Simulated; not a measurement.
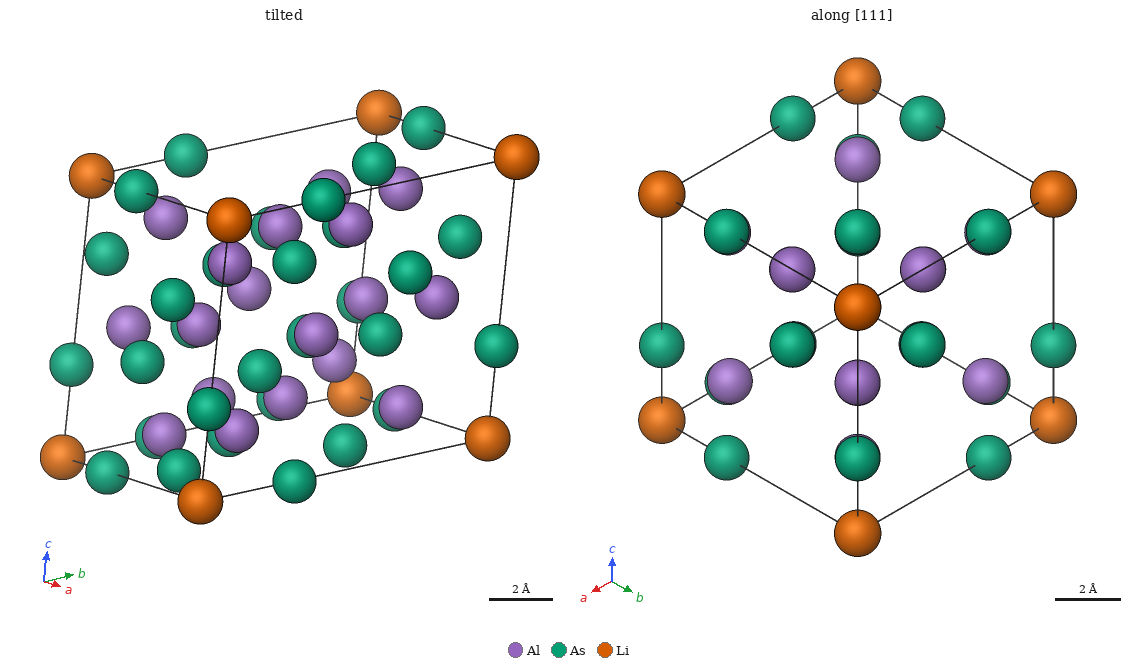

Structure drawing (spheres-only), viewed slightly off an axis and along [111]. The outline marks the simulation cell.

- The stoichiometry is LiAl18As18.
- With Z = 1, the cell contains 1 Li, 18 Al, 18 As.

Source of the structure: a structure listed in the Materials Project, repeated into a supercell with a point defect put in. The atoms were relaxed in a fixed cell with the program, DFT PBE, scalar-relativistic, plane waves, PAW.

The PBE relaxation behind this took 55 s of wall time on 4 threads of Intel Xeon at 2.8 GHz (Skylake/Cascade Lake). Shared host; development build.
